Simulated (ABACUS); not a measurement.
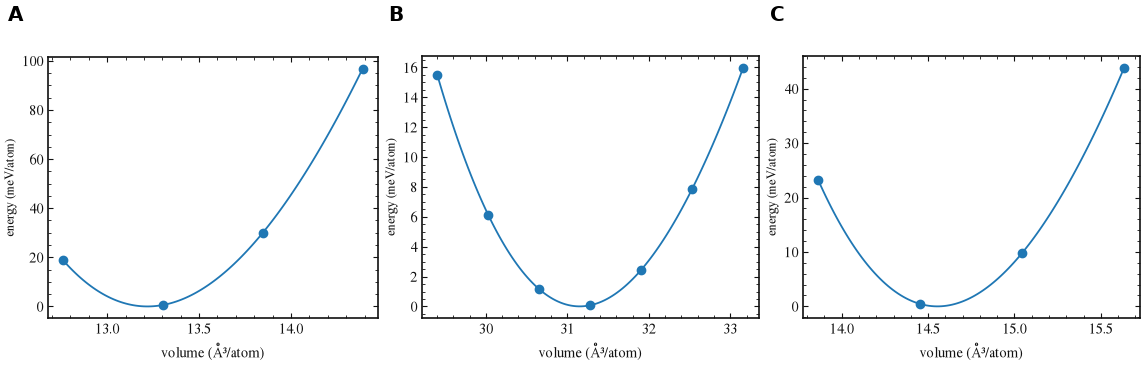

Each panel shows the energy against volume for one of these solids: Pd, Fm-3m (No. 225); Ru, P6_3/mmc (No. 194); SnTe, Fm-3m (No. 225).

Method: DFT in plane waves or numerical atomic orbitals with pseudopotentials, no spin polarisation; energies at scaled volumes of the given cell, shape and fractions fixed, counted from the fit's minimum, third-order Birch-Murnaghan fit (ABACUS 3.10.1). Level: AM05.

Q: Which panel belongs to which solid?

A: A is Ru (energy from 0.59 meV/atom to 96.73 meV/atom, V0 13.22 Å³/atom, B0 353 GPa); B is SnTe (energy from 0.08 meV/atom to 15.99 meV/atom, V0 31.15 Å³/atom, B0 45 GPa); C is Pd (energy from 0.44 meV/atom to 43.87 meV/atom, V0 14.55 Å³/atom, B0 205 GPa).

For Ru, limits of the calculation: the atomic fractions, and in a volume scan the shape, are frozen while scaling, which makes layered, chain and framework solids too stiff.

Time and hardware: 17 of the runs behind this (AM05 equation of state) took 2.7 to 31 s of wall time each (median 11 s), on 4 MPI ranks of Intel Xeon Platinum 8375C (Ice Lake) or Intel Xeon Platinum 8488C (Sapphire Rapids). The hosts were shared with other jobs.
